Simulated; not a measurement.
**LiHF$_{2}$: density, localisation and related maps**

```yaml
crystal:
  lattice:
    - [5.05824, 0.00000, -0.51392]
    - [0.00000, -3.00275, 0.00000]
    - [-2.13104, 0.00000, -4.17066]
  atoms:
    - { symbol: Li, position: [0.00000, 0.00000, 0.00000] }
    - { symbol: Li, position: [0.50000, 0.50000, 0.00000] }
    - { symbol: H, position: [0.00000, 0.50000, 0.50000] }
    - { symbol: H, position: [0.50000, 0.00000, 0.50000] }
    - { symbol: F, position: [0.41356, 0.00000, 0.23989] }
    - { symbol: F, position: [0.91356, 0.50000, 0.23989] }
    - { symbol: F, position: [0.08644, 0.50000, 0.76011] }
    - { symbol: F, position: [0.58644, 0.00000, 0.76011] }
```

Space group C2/m; a cell that goes back to a database of computed crystals (as listed there, or changed since), not necessarily the ambient phase; started from the database structure prototype, which need not be the ambient phase; changed on purpose from its base cell (uniaxial y strain +2.3%).

The calculation used an electronic-structure code, DFT, r2SCAN, plane waves, PAW.

Core electrons are frozen (PAW), and the valence fields are smoothed inside the atomic spheres.

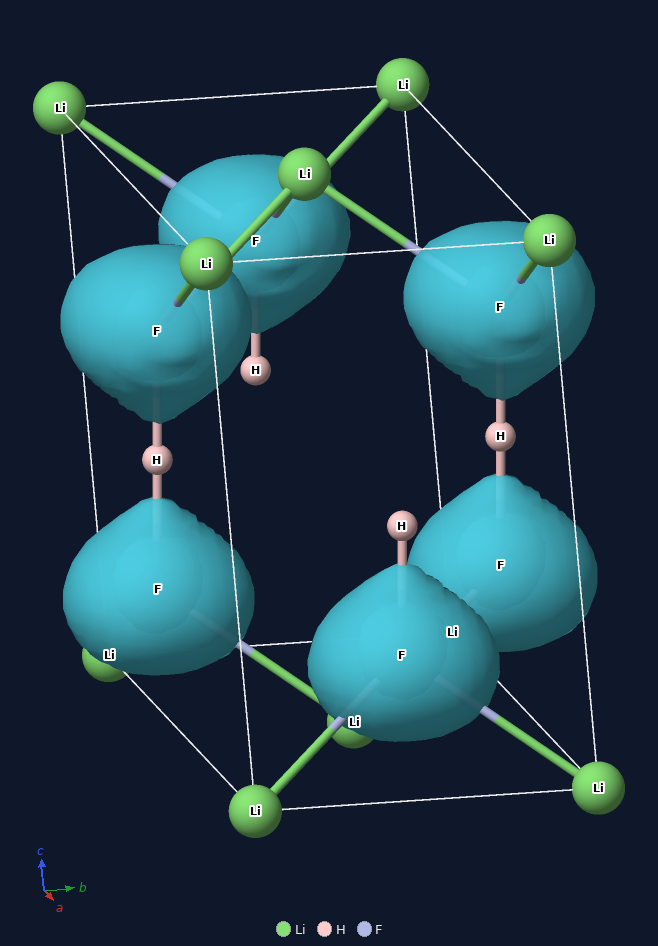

Figure 1. Isosurface of the electron localisation function at 0.75 (cyan), seen slightly off an axis. Core shells and regions of very low density are left out. Sticks mark near contacts.

**Describe the localisation domains.**

The ELF exceeds this value in four regions on F in which the atom's valence shell and bonds are merged, counted in one cell of 8 atoms. Any copies at cell faces, edges or corners count once.


F–H (1.14 Å): the ELF peaks at about 0.80 between the atoms. Li–F (1.99 Å): the ELF peaks at about 0.85 in the valence shell of F, 0.5 Å from its nucleus, and falls to about 0 next to Li (a largely ionic contact).

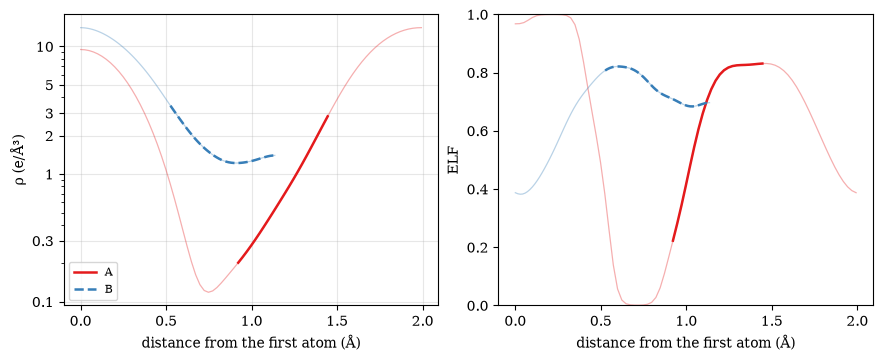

Figure 2. Valence electron density and electron localisation function along straight lines between neighbouring atoms. Thin, pale parts lie inside the atomic spheres.

**Which curve belongs to which contact (F–H and Li–F)? The first atom named is at distance zero.**

Curve A: Li–F (1.99 Å): the density is about 0.27 e/Å³ at the midpoint; the ELF peaks at about 0.85 in the valence shell of F, 0.5 Å from its nucleus, and falls to about 0 next to Li; a closed-shell, largely ionic contact. Curve B: F–H (1.14 Å): ρ at the midpoint is about 2.8 e/Å³; the ELF peaks at about 0.80 between the atoms.

**Does the calculation give a band gap?**

It is gapped, with a Kohn–Sham gap of 9.1 eV on the k-point mesh, an upper bound to the gap of this method.

The r2SCAN single point behind this (4 atoms in its input) needed 2.7 s of wall time on 4 threads of Intel Xeon Platinum 8375C (Ice Lake), with a peak memory of 0.56 GiB. The command was `dft run input.yaml --threads 4 --pin off --max-ram 4608MiB --backend cpu --events-out ev --progress --plain --runs-dir out`. The host was shared with other jobs. The program was a development build.
